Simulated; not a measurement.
# Si2Mo (P6_222): further runs

The runs below take Si2Mo through band structure, with BLYP, revPBE.

All numbers are computed with an electronic-structure code; they aren't measurements. Logs are shortened: lines on timing, memory, paths and dates and some standing lists are left out, and cuts for length are marked.

## Step 1: The structure

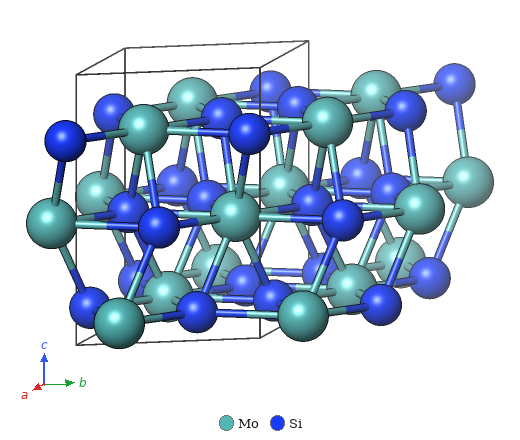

The structure, seen slightly off an axis (molybdenum teal, silicon blue).

Measurements of this composition are mostly on another form, of space group No. 139.

## Step 2: Band structure, BLYP

File input.yaml:

```yaml
crystal:
  lattice:
    - [4.5854715599, 0.0, 0.0]
    - [-2.29273578, 3.9711348592, 0.0]
    - [0.0, 0.0, 6.5797601]
  atoms:
    - { symbol: Mo, position: [0.5, 0.5, 0.8333333333] }
    - { symbol: Mo, position: [0.0, 0.5, 0.1666666667] }
    - { symbol: Mo, position: [0.5, 0.0, 0.5] }
    - { symbol: Si, position: [0.16387298, 0.32774596, 0.5] }
    - { symbol: Si, position: [0.67225404, 0.83612702, 0.1666666667] }
    - { symbol: Si, position: [0.83612702, 0.16387298, 0.8333333333] }
    - { symbol: Si, position: [0.83612702, 0.67225404, 0.5] }
    - { symbol: Si, position: [0.32774596, 0.16387298, 0.1666666667] }
    - { symbol: Si, position: [0.16387298, 0.83612702, 0.8333333333] }
hamiltonian:
  xc: blyp
  pseudopotentials: { kind: paw }
kpoints:
  mp_grid: { grid: [7, 7, 4] }
  band_path:
    path:
      - [[0.0, 0.0, 0.0], [0.5, 0.0, 0.0], [0.3333333333, 0.3333333333, 0.0], [0.0, 0.0, 0.0], [0.0, 0.0, 0.5], [0.5, 0.0, 0.5], [0.3333333333, 0.3333333333, 0.5], [0.0, 0.0, 0.5]]
      - [[0.5, 0.0, 0.5], [0.5, 0.0, 0.0]]
      - [[0.3333333333, 0.3333333333, 0.0], [0.3333333333, 0.3333333333, 0.5]]
    npoints: 10
scf:
  occupations: { method: fermi_dirac, width: 0.05 }
  n_extra_bands: 22
output:
  forces: true
  stress: true
  eigenvalues: true
  fatbands: false
  write_density: true
  write_potential: true
  elf: true
  volumetric_format: npy
```

Potentials or basis: built-in PAW.

On the command line:

```bash
> dft run input.yaml --threads 4 --pin off --max-ram 11264MiB --backend cpu --events-out ev --progress --plain --runs-dir out
```

What it wrote:

```text
Warning: RAYON_NUM_THREADS=4 ignored (pool sized by the plan → 4); use --threads N
scf.n_extra_bands = 22 over 33 filled bands (N_el = 66.0): the run solves 55 bands
Engine: dft, aarch64-unknown-linux-gnu
Pseudopotentials: kind: paw
Pseudopotential: Mo, paw, valence charge 14, recommended cutoff 420 eV (normal), Mo.paw
Pseudopotential: Si, paw, valence charge 4, recommended cutoff 420 eV (normal), Si.paw
Functional definition: BLYP
  parameter beta = 0.0042
  parameter a = 0.04918
  parameter b = 0.132
  parameter c = 0.2533
  parameter d = 0.349
  exchange = b88_x(beta = beta)
  correlation = lyp_c(a = a, b = b, c = c, d = d)
Crystal: 9 atoms, lattice volume = 119.814 Å³
Basis set: ecut = 420 eV, 2331 PW (Γ), exchange–correlation on 64×64×90 points (8 copies of the dense FFT grid, shifted against one another)
Bands: 55, of which v1, the nominal top of the filled ones, is band 33 counted from 1 (32 counted from 0)
Symmetry: 12 space group operations
Space group: P6222 (ITA 180), of the structure as read, at distance tolerance 4.9e-5 Å
k-points: 24 of 196 (time reversal used)
Non-local potential: Mo, projectors of the file, l = 0: 3, l = 1: 2, l = 2: 2, l = 3: 1
Non-local potential: Si, projectors of the file, l = 0: 2, l = 1: 2, l = 2: 2
PAW form: soft (Blöchl's): semilocal exchange-correlation on the pseudo side does not see the compensation charge
PAW frozen core: Mo, regenerated for the run's functional, and the local potential with it (the file was generated under x = pbe(κ = 0.804, μ = 0.2195149727645171), c = pbe(β = 0.06672455060314922))
PAW frozen core: Si, regenerated for the run's functional, and the local potential with it (the file was generated under x = pbe(κ = 0.804, μ = 0.2195149727645171), c = pbe(β = 0.06672455060314922))
PAW one-centre angular grid: Mo, 590 points (default); XC on 64 Gauss nodes
PAW one-centre angular grid: Si, 110 points (default); XC on 64 Gauss nodes
Initial density: superposition of atomic densities (neutral atoms: chi_scale 0, normalization atom), corrected by the library's trained network
Initial wavefunctions: pseudopotential atomic-orbital guess
Functional: x = b88, c = lyp
SCF iter   1: F=—  HF=-18744.641920 eV  |F-HF|=—  |Δ(HF+E_count)|=         —  Δρ=1.26e-2  dr2=2.12e-1  ethr=1.77e-3  ⟨swp⟩=5.4  Hψ=5547  notcnv=0  defer=124
preconditioner: auto → Resta (q_TF=auto, 2.470 Å⁻¹)  ε∞=6.3  [insulator: Δε(μ)=0.291 eV  Ē_g=9.586 eV  σ=0.050 eV  W_gap=0.90  n_scr=22 (ndim 8)  ℏωp=22.0 eV  f_vac=0.000  D(μ)=0.13/eV (n_scr^D=0)  ε∞_Penn≈6.3]
SCF iter   2: F=—  HF=-18744.611813 eV  |F-HF|=—  |Δ(HF+E_count)|=   3.01e-2  Δρ=6.66e-3  dr2=5.38e-2  ethr=3.22e-4  ⟨swp⟩=2.0  Hψ=1761  notcnv=0  defer=281
SCF iter   3: F=—  HF=-18744.602884 eV  |F-HF|=—  |Δ(HF+E_count)|=   8.93e-3  Δρ=1.09e-3  dr2=1.36e-3  ethr=8.15e-5  ⟨swp⟩=2.3  Hψ=1625  notcnv=0  defer=288
SCF iter   4: F=—  HF=-18744.602775 eV  |F-HF|=—  |Δ(HF+E_count)|=   1.09e-4  Δρ=1.25e-4  dr2=9.34e-6  ethr=2.06e-6  ⟨swp⟩=2.3  Hψ=1507  notcnv=0  defer=288
SCF iter   5: F=—  HF=-18744.602810 eV  |F-HF|=—  |Δ(HF+E_count)|=   3.49e-5  Δρ=2.28e-5  dr2=3.74e-7  ethr=1.42e-8  ⟨swp⟩=2.0  Hψ=1501  notcnv=0  defer=288
SCF iter   6: F=-18744.602811 eV  HF=-18744.602811 eV  |F-HF|=6.59e-9  |Δ(HF+E_count)|=   3.84e-7  Δρ=3.35e-6  dr2=8.84e-9  ethr=1.52e-10  ⟨swp⟩=14.0  Hψ=8735  notcnv=0
SCF 1 converged in 6 iterations: F = -18744.602811 eV  dr2 = 8.84e-9
NSCF: frozen V_eff on 93 k-points
SCF converged after 6 iterations
Free energy (F): -18744.602811 eV
Harris-Foulkes:  -18744.602811 eV  (|F-HF|=6.59e-9)
Internal energy: -18744.601082 eV  (E = F + TS)
E sigma→0 (E₀):  -18744.601946 eV
Entropy (-TS):   -0.001728 eV (-0.192 meV/atom)
Fermi energy:    17.155242 eV
--- Per-component energies (eV) ---
  E_band       = -95.296620
  E_kinetic    = 1602.756229
  E_local      = -3442.508569  (includes V_loc(G=0)·N_el)
  E_nonlocal   = 588.672668
  E_hartree    = 1283.999477
  E_xc         = -877.845422
  E_vxc        = -963.029703  (∫ρ·V_xc dr)
  E_paw        = -12760.433191  (= ΣΔE_a)
  E_vpaw       = -449.184776  (= ΣTr[D̂ρ^β])
  E_aug_tail   = 0.000096  (compensation charges beyond the density's cutoff)
  E_ewald      = -5139.594408
  E_core_change = 0.352036  (= ΣΔE_core)
  E_smearing   = -0.001728  (= −TS)
  E_closure    = 0.000000  (closes the sum)
  Σ components = -18744.602811   (vs F -18744.602811, Δ=0.00e0)
--- Forces (eV/Å), atoms counted from 1 ---
  atom   1  Mo    -0.00000000     0.00000000     0.00000000
  atom   2  Mo     0.00000000     0.00000000    -0.00000000
  atom   3  Mo    -0.00000000    -0.00000000     0.00000000
  atom   4  Si     0.00000000    -0.00771142     0.00000000
  atom   5  Si     0.00667829     0.00385571     0.00000000
  atom   6  Si     0.00667829    -0.00385571    -0.00000000
  atom   7  Si    -0.00000000     0.00771142     0.00000000
  atom   8  Si    -0.00667829    -0.00385571     0.00000000
  atom   9  Si    -0.00667829     0.00385571    -0.00000000
  max |Σ_I F_I| component: 7.33e-17 eV/Å
--- Stress (GPa, compression-positive) ---
       12.996674       0.000000      -0.000000
        0.000000      12.996674      -0.000000
        0.000000      -0.000000      11.852678
  P = ⅓ Tr σ = 12.6153 GPa (126.153 kbar)
--- Band table (eV; the first three rows and the last of 24) ---
  k-point 0: bands = ["-44.0515", "-44.0216", "-44.0216", "-18.2846", "-18.2841", "-18.2841", "-18.2780", "-18.2780", "-18.1931", "-18.1302", "-18.1302", "-18.1151", "3.1442", "6.1988", "6.1988", "9.9553", "10.6472", "10.6472", "10.9392", "10.9392", "11.8597", "12.2446", "12.2446", "12.5582", "13.5102", "13.5102", "13.9680", "13.9680", "14.1972", "14.1972", "14.3767", "15.1661", "16.3356", "19.0768", "19.4427", "19.4648", "19.4648", "19.6829", "20.0235", "20.0235", "20.0406", "20.0406", "20.5545", "20.5545", "20.7495", "21.0026", "21.2585", "21.2585", "21.5465", "21.5465", "22.5420", "24.3884", "24.4749", "24.4749", "26.2384"]
  k-point 1: bands = ["-44.0488", "-44.0315", "-44.0144", "-18.3215", "-18.2889", "-18.2770", "-18.2657", "-18.2307", "-18.1947", "-18.1663", "-18.1313", "-18.1016", "3.3722", "5.0213", "7.3537", "10.1357", "10.5284", "10.5595", "10.7094", "11.4467", "11.5288", "11.8765", "11.8828", "12.0899", "13.6463", "13.7642", "13.8104", "14.0311", "14.4206", "14.7573", "14.8135", "15.1923", "16.6854", "19.1129", "19.2300", "19.3230", "19.5720", "19.5724", "19.7422", "19.7828", "19.8772", "19.9934", "20.3383", "20.4326", "20.5256", "20.7321", "21.0793", "21.3494", "21.4893", "23.1553", "23.6889", "23.7735", "23.7799", "24.0116", "25.6989"]
  k-point 2: bands = ["-44.0415", "-44.0415", "-44.0117", "-18.3348", "-18.2930", "-18.2639", "-18.2639", "-18.1913", "-18.1913", "-18.1744", "-18.1744", "-18.0910", "4.0275", "4.0275", "8.0340", "9.9432", "10.4230", "10.5450", "10.5450", "11.4663", "11.4663", "11.8137", "11.8137", "12.1636", "13.5269", "13.5927", "13.5927", "13.6947", "14.9102", "14.9102", "15.1502", "16.3780", "16.3780", "18.8884", "19.2942", "19.2942", "19.3775", "19.7305", "19.8262", "19.8262", "19.8519", "19.8519", "20.2234", "20.2653", "20.2653", "20.5727", "21.3043", "21.3428", "21.3428", "22.1643", "23.9364", "23.9364", "23.9728", "23.9728", "26.4042"]
  k-point 23: bands = ["-44.0410", "-44.0292", "-44.0237", "-18.3315", "-18.3221", "-18.3153", "-18.2459", "-18.2300", "-18.2181", "-18.1312", "-18.1280", "-18.0913", "5.8518", "5.9489", "6.5761", "7.5066", "7.7807", "9.0355", "10.9739", "11.1764", "11.7176", "12.3039", "13.3572", "13.4041", "13.7243", "13.7437", "13.9344", "14.0501", "14.9345", "15.2941", "15.5070", "15.8319", "16.5808", "17.6986", "18.1341", "18.3513", "18.8264", "18.9528", "19.2212", "19.4026", "19.6687", "20.3071", "20.3705", "20.7244", "21.6894", "21.8202", "22.1579", "22.7379", "23.0865", "23.2380", "23.4043", "23.7929", "24.4316", "24.4664", "26.5997"]
```

Wall time 13 s (4 threads of Arm Neoverse V2, shared host); peak memory 0.68 GiB.

Results:

| Quantity | Value |
| --- | --- |
| Free energy | -18744.6028 eV |
| Pressure | 12.6 GPa |
| Largest force | 0.008 eV/Å |
| Band gap on the k mesh | 0.27 eV, indirect (least direct gap 0.60 eV) |
| Band gap along the path | 0.06 eV, indirect (least direct gap 0.52 eV) |

Forces in eV/Å, atoms in the order of the input:
```
Mo   0.000  0.000  0.000
Mo   0.000  0.000  0.000
Mo   0.000  0.000  0.000
Si   0.000 -0.008  0.000
Si   0.007  0.004  0.000
Si   0.007 -0.004  0.000
Si   0.000  0.008  0.000
Si  -0.007 -0.004  0.000
Si  -0.007  0.004  0.000
```

Levels at the corners of the path, in eV from the valence-band top:
```
point  band 31  band 32  band 33  band 34  band 35  band 36
    Γ    -2.75    -1.96    -0.79     1.95     2.32     2.34
    M    -1.56    -1.06    -0.63     0.06     0.69     0.84
    K    -1.07    -1.07    -0.88     0.63     0.99     0.99
    Γ    -2.75    -1.96    -0.79     1.95     2.32     2.34
    A    -1.98    -0.75    -0.75     1.76     2.17     2.17
    L    -1.96    -1.26     0.00     0.52     1.07     1.31
    H    -1.50    -1.50    -0.63     0.59     1.18     1.18
    A    -1.98    -0.75    -0.75     1.76     2.17     2.17
    L    -1.96    -1.26     0.00     0.52     1.07     1.31
    M    -1.56    -1.06    -0.63     0.06     0.69     0.84
    K    -1.07    -1.07    -0.88     0.63     0.99     0.99
    H    -1.50    -1.50    -0.63     0.59     1.18     1.18
```

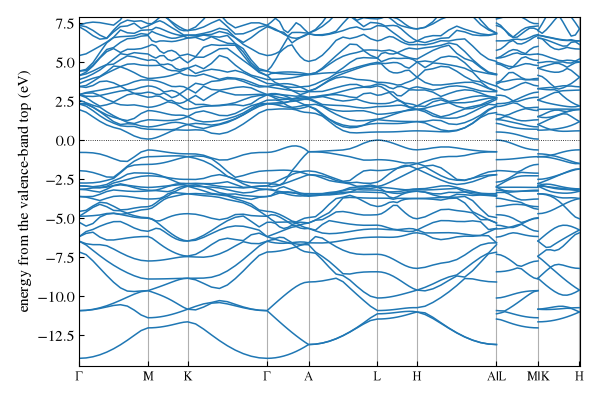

Bands along the path. Deeper bands lie below the picture.

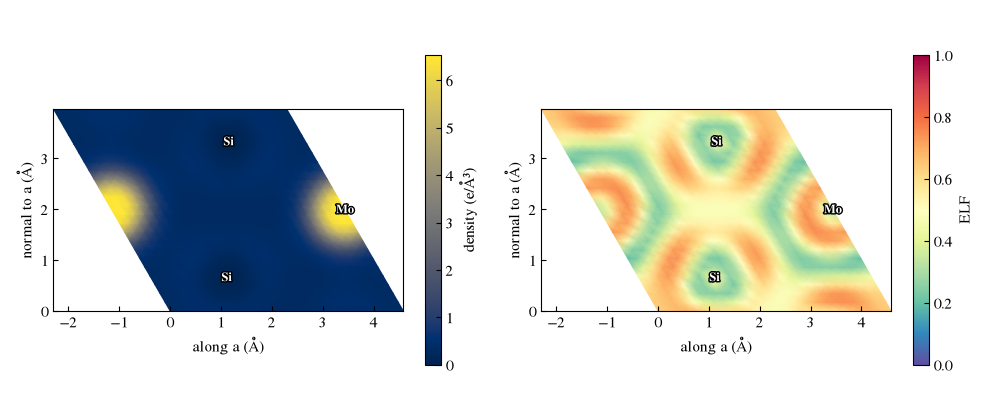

Density (left) and ELF (right) in the ab plane at z = 0.167 (fractional), which holds Mo and Si. Only atoms in the plane are labelled. Both are smooth PAW fields of the valence electrons: close to the nuclei they are not physical.

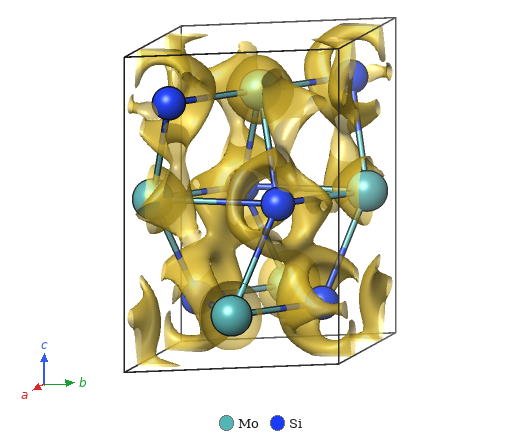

Surface of ELF = 0.67, just under the lower of the main maxima, in one cell; it is cut at the cell's faces.

ELF peaks at 0.76 on the Si–Mo line, 0.9 Å from Si; 0.73 beside Si, off the lines to its neighbours, 0.9 Å from Si.

Caveat: the k mesh misses the band edges, so the gap on the mesh is wider than the one along the path; the PAW data sets come from PBE, with cores solved anew for the run's functional, which leaves a small shift of forces and pressure.

(Continued in part 2 of 2.)
